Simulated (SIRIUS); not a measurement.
# CaF2: 7 runs along one coordinate

System: CaF2 (Fm-3m, 3 atoms in the cell).
Method: Kohn-Sham DFT of a periodic cell, PBEsol, dojo-sr-pbesol-0.4.1-standard, no spin polarisation (SIRIUS 7.10.0).

The 7 runs differ only in the geometry, by an even scaling of the cell at fixed fractional positions. The structure derives from an entry of the Crystallography Open Database.

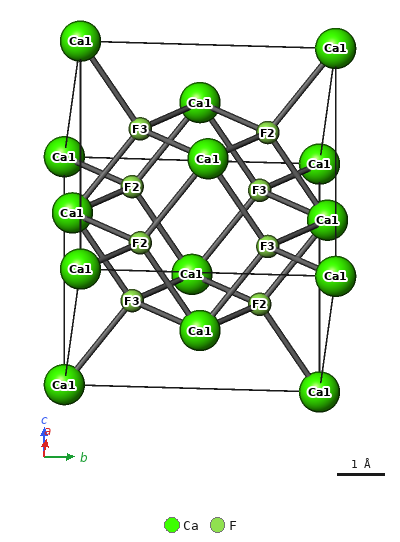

Figure 1. The structure of run 4 (ball-and-stick view of the cell 4 times as large as that of the calculation, set on its symmetry axes, seen at an oblique angle; atoms are numbered from 1 in the order of the input).

**Input of run 4**
```
{
  "control": {
    "processing_unit": "cpu",
    "verbosity": 2,
    "num_bands_to_print": 20,
    "print_forces": true,
    "print_stress": true
  },
  "parameters": {
    "electronic_structure_method": "pseudopotential",
    "xc_functionals": ["XC_GGA_X_PBE_SOL", "XC_GGA_C_PBE_SOL"],
    "gk_cutoff": 9.2,
    "pw_cutoff": 18.4,
    "ngridk": [8, 8, 8],
    "shiftk": [0, 0, 0],
    "smearing": "fermi_dirac",
    "smearing_width": 0.0018374661,
    "num_bands": 20,
    "num_mag_dims": 0,
    "num_dft_iter": 100,
    "energy_tol": 1e-08,
    "density_tol": 1e-06
  },
  "iterative_solver": {
    "type": "davidson",
    "min_tolerance": 1e-09,
    "tolerance_scale": [0.1, 0.25]
  },
  "mixer": {
    "type": "anderson",
    "beta": 0.7,
    "max_history": 8
  },
  "settings": {
    "tol_ne": 1e-10,
    "pseudo_grid_cutoff": 6.5
  },
  "unit_cell": {
    "lattice_vectors": [
      [0.0, 5.160842046353, 5.160842046353],
      [5.160842046353, 0.0, 5.160842046353],
      [5.160842046353, 5.160842046353, 0.0]
    ],
    "atom_coordinate_units": "lattice",
    "atom_types": ["Ca", "F"],
    "atom_files": {
      "F": "F.json",
      "Ca": "Ca.json"
    },
    "atoms": {
      "Ca": [
        [0.0, 0.0, 0.0]
      ],
      "F": [
        [0.75, 0.75, 0.75],
        [0.25, 0.25, 0.25]
      ]
    }
  }
}
```

Command:
```bash
upf_to_json F.upf
upf_to_json Ca.upf
OMP_NUM_THREADS=1 sirius.scf --input=sirius.json --output=out.json --task=0
```

Lattice vectors (Å) and fractional positions of run 4:
```
   0.000000    2.731000    2.731000
   2.731000    0.000000    2.731000
   2.731000    2.731000    0.000000
Ca  0.000000  0.000000  0.000000
F   0.750000  0.750000  0.750000
F   0.250000  0.250000  0.250000
```

Run 2 has the same physical settings and fractional positions; its lattice vectors (Å) are:
```
   0.000000    2.694090    2.694090
   2.694090    0.000000    2.694090
   2.694090    2.694090    0.000000
```

**Results, with one run withheld**

```csv
run,volume per atom (Å³),"free energy per atom, from the lowest run given (meV)",pressure (GPa),gap on the mesh (eV)
1,12.764,4.64,3.37,7.51
2,13.036,?,?,?
3,13.308,0.00,−0.50,7.26
4,13.579,2.25,−2.13,7.14
5,13.851,7.10,−3.59,7.03
6,14.122,14.29,−4.89,6.92
7,14.394,23.57,−6.05,6.81
```

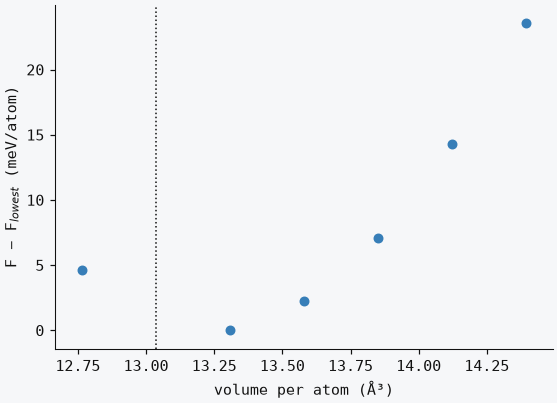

Figure 2. Free energy per atom of the runs given; the dotted line marks run 2.

Estimate the energy of run 2 from the others.

A cubic polynomial in V^(−2/3) (the Birch–Murnaghan form), fitted to the 6 runs given, misses them by at most 0.01 meV per atom. With x = V^(−2/3) − 0.17507 Å⁻², it reads F = 3.2977 − 1845.8 x + 2.4796e+05 x² + 3.6185e+05 x³ (meV per atom). At run 2 it gives 0.68 meV per atom, and the run itself gives 0.68. The slope of the fit gives a pressure −dF/dV of 1.33 GPa there, and the run prints 1.33 GPa. The fit has its minimum at 13.231 Å³ per atom, where V d²F/dV² gives 86.7 GPa: the bulk modulus at this level, since symmetry fixes the shape and the positions. The gap on the mesh goes, without turning, from 7.51 eV in run 1 to 6.81 eV in run 7; run 2 has 7.38 eV. These are gaps of this functional on this mesh, which can miss the band edges; they aren't the measured gap.

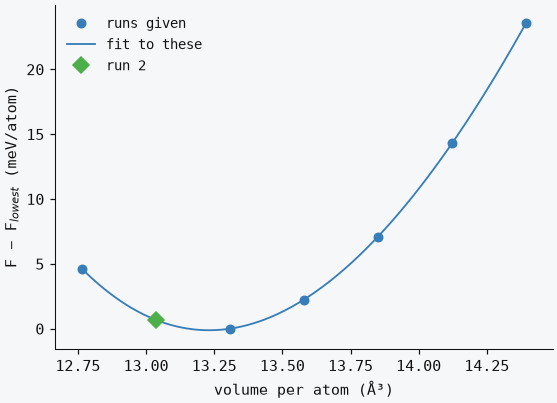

Figure 3. The fit and the withheld run.

**Some lines of the output (run 2)**
```
[...]
[find] Total energy                   :     -88.02640240 (Ha),    -176.05280481 (Ry)
[find] Free energy (E-TS)             :     -88.02640240 (Ha),    -176.05280481 (Ry)
[find] band gap (eV)                  :       7.38304952
[find] Efermi                         :       0.36417167
[find] Total energy                   :     -88.02640241 (Ha),    -176.05280481 (Ry)
[find] Free energy (E-TS)             :     -88.02640241 (Ha),    -176.05280481 (Ry)
[find] band gap (eV)                  :       7.38307185
[find] Efermi                         :       0.36417414
[find] Total energy                   :     -88.02640241 (Ha),    -176.05280482 (Ry)
[find] Free energy (E-TS)             :     -88.02640241 (Ha),    -176.05280482 (Ry)
[find] band gap (eV)                  :       7.38306841
[find] Efermi                         :       0.36417314
[find] band gap (eV)                  :       7.38302966
[find] Efermi                         :       0.36417353
```

Cost: 7 timed runs behind this (PBEsol single point; inputs of 3 atoms) took 45 to 49 s of wall time each (median 47 s), on one thread of Arm Neoverse V2. The hosts were shared, so the times are rough.
